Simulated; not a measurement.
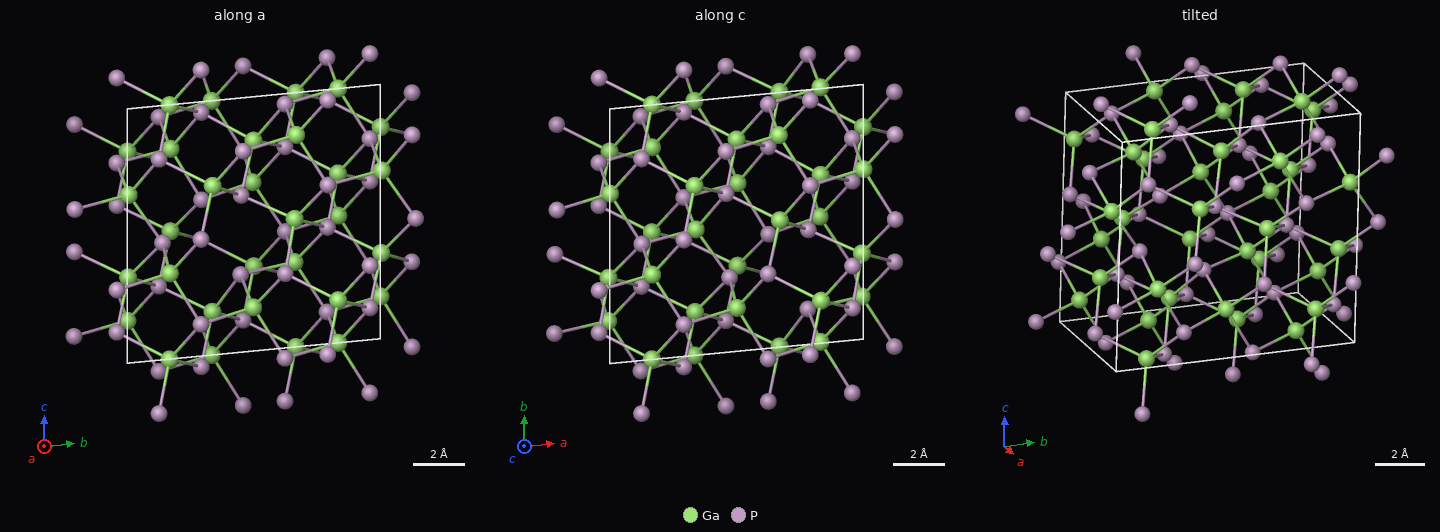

The structure above is drawn in ball-and-stick style and viewed along the a axis, along the c axis and slightly off an axis. Lines trace the edges of the simulation cell. Some neighbours outside the box are added.

The formula is Ga₂₃P₂₄. The atoms follow space group R3 (No. 146); the Bravais lattice is rhombohedral (trigonal R). Cell content 23 Ga, 24 P; Z = 1. Each Ga atom is coordinated by four P in a tetrahedral arrangement at about 2.4 Å. Neighbours within bonding distance: P 3 to 4 (mean 3.8). The bonds build a three-dimensional framework.

The model was built from a structure listed in the Materials Project, repeated into a supercell with a point defect put in. The atoms were relaxed in a fixed cell with the program, DFT PBE, scalar-relativistic, plane waves, PAW.

A run of the PBE relaxation behind this (47 atoms in its input) needed 5.4 min (wall time) on 4 threads of Arm Neoverse V2, with a peak memory of 4.4 GiB. The host was shared with other jobs. The program was a development build.
